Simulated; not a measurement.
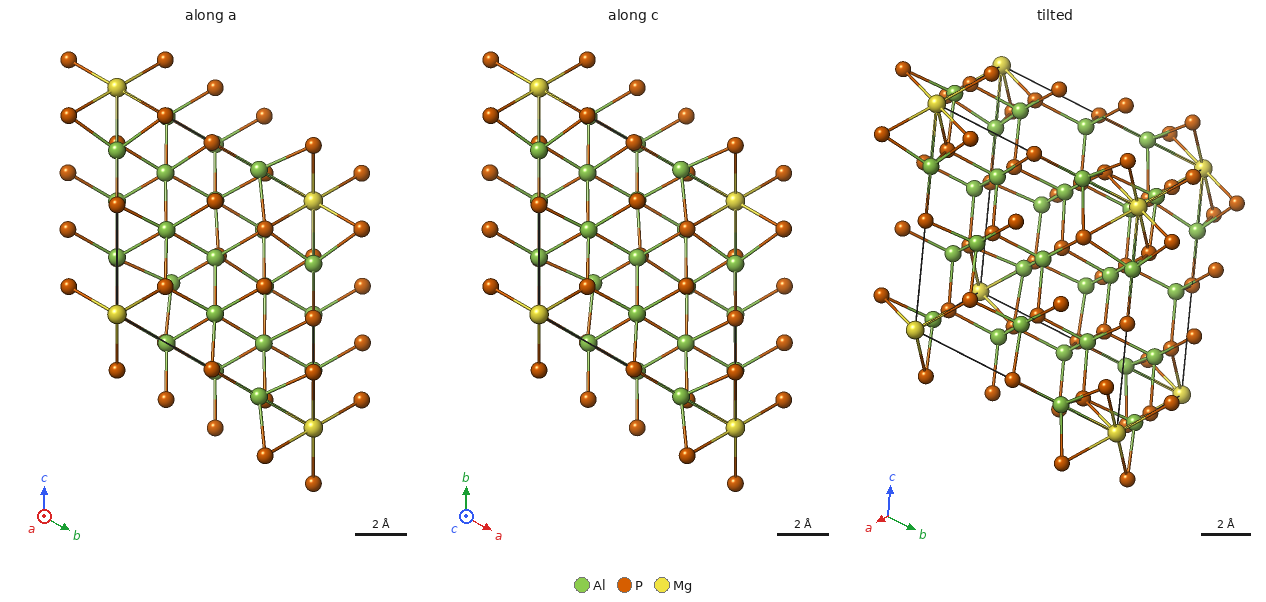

We look at a ball-and-stick model of the crystal along the a axis, along the c axis and slightly off an axis. The parallelepiped is the simulation cell. Some atoms of the next cells are drawn as well. Cell: a = 9.476 Å, b = 9.476 Å, c = 9.476 Å, α = 109.47°, β = 109.47°, γ = 109.47°.

Notes on the structure:

- Its composition is MgAl₁₆P₁₆.
- In the cell are 1 Mg, 16 Al, 16 P, which makes 1 formula unit.
- About every Mg there are six P and four Al (about 2.7 Å to P, 2.6 Å to Al).
- The bonds build a three-dimensional framework.

The model was built from a structure listed in the Materials Project, repeated into a supercell with a point defect put in. The cell was then strained or its atoms displaced on purpose. The atoms were relaxed in a fixed cell with DFT PBEsol, scalar-relativistic, plane waves, PAW.

Time and hardware: the PBEsol relaxation behind this (33 atoms in its input) took 46 s (wall time) on 4 threads of Arm Neoverse V2, with a peak memory of 1.5 GiB. The host was shared with other jobs. The program was a development build.
